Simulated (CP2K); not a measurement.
# TiPd: 6 runs along one coordinate

System: TiPd (Pm-3m, 2 atoms in the cell).
Method: Kohn-Sham DFT of a periodic cell, r2SCAN, GTH-SCAN with UZH-TZVP basis, no spin polarisation (CP2K 2026.2).

The 6 runs differ only in the geometry, by an even scaling of the cell at fixed fractional positions. The structure derives from an entry of the Crystallography Open Database.

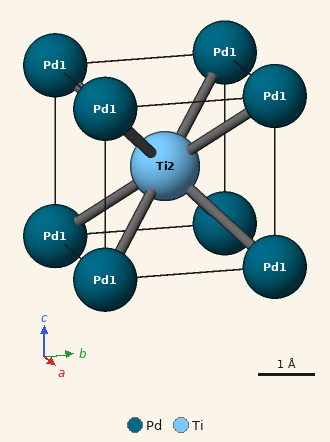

Figure 1. The structure of run 4 (ball-and-stick view of the cell of the calculation, seen slightly off an axis; atoms are numbered from 1 in the order of the input). An atom can appear more than once, as a periodic image.

## Input of run 4
```
&GLOBAL
  PROJECT tipd_eos
  RUN_TYPE ENERGY_FORCE
  PRINT_LEVEL LOW
&END GLOBAL
&FORCE_EVAL
  METHOD QS
  STRESS_TENSOR ANALYTICAL
  &DFT
    BASIS_SET_FILE_NAME BASIS_MOLOPT_UZH
    POTENTIAL_FILE_NAME POTENTIAL_UZH
    WFN_RESTART_FILE_NAME previous-RESTART.kp
    &MGRID
      CUTOFF 675
      REL_CUTOFF 60
      NGRIDS 4
    &END MGRID
    &QS
      METHOD GPW
      EPS_DEFAULT 1.0E-9
    &END QS
    &KPOINTS
      SCHEME MONKHORST-PACK 8 8 8
      GAMMA_CENTERED T
      SYMMETRY T
      SYMMETRY_BACKEND SPGLIB
    &END KPOINTS
    &SCF
      SCF_GUESS RESTART
      EPS_SCF 1.0E-6
      MAX_SCF 100
      ADDED_MOS 16
      CHOLESKY OFF
      EPS_EIGVAL 1.0E-7
      &DIAGONALIZATION ON
        ALGORITHM STANDARD
      &END DIAGONALIZATION
      &MIXING ON
        METHOD BROYDEN_MIXING
        ALPHA 0.4
        BETA 1.5
        NBUFFER 8
      &END MIXING
      &SMEAR ON
        METHOD FERMI_DIRAC
        ELECTRONIC_TEMPERATURE [K] 1160.452
      &END SMEAR
    &END SCF
    &XC
      &XC_FUNCTIONAL
        &MGGA_X_R2SCAN
        &END MGGA_X_R2SCAN
        &MGGA_C_R2SCAN
        &END MGGA_C_R2SCAN
      &END XC_FUNCTIONAL
    &END XC
    &PRINT
      &KPOINTS ON
      &END KPOINTS
      &MULLIKEN ON
      &END MULLIKEN
      &MO ON
        ENERGIES T
        OCCUPATION_NUMBERS T
        &EACH
          QS_SCF 0
        &END EACH
        ADD_LAST NUMERIC
      &END MO
    &END PRINT
  &END DFT
  &SUBSYS
    &CELL
      A 3.2010602164 0.0000000000 0.0000000000
      B 0.0000000000 3.2010602164 0.0000000000
      C 0.0000000000 0.0000000000 3.2010602164
      PERIODIC XYZ
    &END CELL
    &COORD
      SCALED
      Pd  0.0000000000 0.0000000000 0.0000000000
      Ti  0.5000000000 0.5000000000 0.5000000000
    &END COORD
    &KIND Pd
      BASIS_SET TZVP-MOLOPT-SCAN-GTH-q18
      POTENTIAL GTH-SCAN-q18
    &END KIND
    &KIND Ti
      BASIS_SET TZVP-MOLOPT-SCAN-GTH-q12
      POTENTIAL GTH-SCAN-q12
    &END KIND
    &PRINT
      &ATOMIC_COORDINATES ON
      &END ATOMIC_COORDINATES
      &CELL ON
      &END CELL
    &END PRINT
  &END SUBSYS
  &PRINT
    &FORCES ON
    &END FORCES
    &STRESS_TENSOR ON
    &END STRESS_TENSOR
  &END PRINT
&END FORCE_EVAL
```

Command:
```bash
OMP_NUM_THREADS=1 cp2k.psmp -i tipd_eos.inp -o tipd_eos.out
```

Run 3 differs from it as follows:
```diff
-      A 3.2010602164 0.0000000000 0.0000000000
-      B 0.0000000000 3.2010602164 0.0000000000
-      C 0.0000000000 0.0000000000 3.2010602164
+      A 3.1586570750 0.0000000000 0.0000000000
+      B 0.0000000000 3.1586570750 0.0000000000
+      C 0.0000000000 0.0000000000 3.1586570750
```

## Results, with one run withheld

```tsv
run	volume per atom (Å³)	free energy per atom, from the lowest run given (meV)	pressure (GPa)
1	15.114	25.31	10.86
2	15.436	7.80	6.66
3	15.757	?	?
4	16.400	0.00	−3.52
5	16.722	9.83	−6.23
6	17.043	24.83	−8.66
```

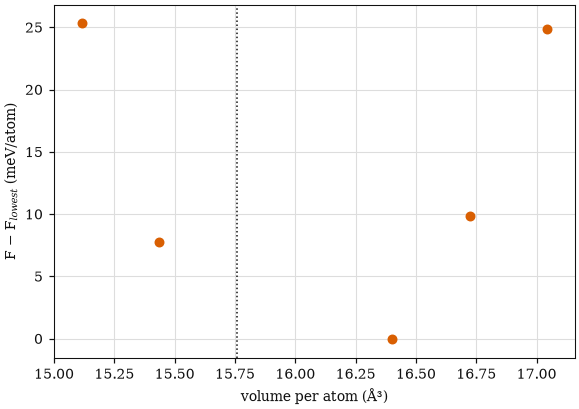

Figure 2. Free energy per atom of the runs given; the dotted line marks run 3.

Estimate the energy of run 3 from the others.

A cubic polynomial in V^(−2/3) (the Birch–Murnaghan form), fitted to the 5 runs given, misses them by at most 0.01 meV per atom. With x = V^(−2/3) − 0.15675 Å⁻², it reads F = −3.9197 − 792.72 x + 7.3566e+05 x² + 8.3345e+05 x³ (meV per atom). At run 3 it gives −1.70 meV per atom, and the run itself gives −1.72. The slope of the fit gives a pressure −dF/dV of 2.90 GPa there, and the run prints 2.89 GPa. The fit has its minimum at 16.031 Å³ per atom, where V d²F/dV² gives 162 GPa: the bulk modulus at this level, since symmetry fixes the shape and the positions.

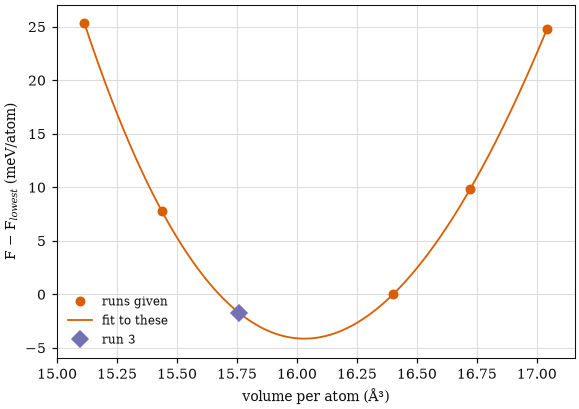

Figure 3. The fit and the withheld run.

## Some lines of the output (run 3)
```
[...]
 CELL| Volume [angstrom^3]:                                            31.514283
 CELL_REF| Volume [angstrom^3]:                                        31.514283
                        Smear method:                                FERMI_DIRAC
  Step     Update method      Time    Convergence         Total energy    Change
  Fermi energy:                                                 0.51024736702130
  Total energy:                                              -183.03641809523003
  Total energy (extrapolated to T->0):                       -183.03457962802722
 MO| E(Fermi):            0.510247 a.u.         13.884537 eV
```

Cost: 6 timed runs behind this (r2SCAN single point; inputs of 2 atoms) needed 2.1 to 2.9 min of wall time each (median 2.2 min), on one thread of Arm Neoverse V2. The hosts were shared with other jobs, which can slow a run.
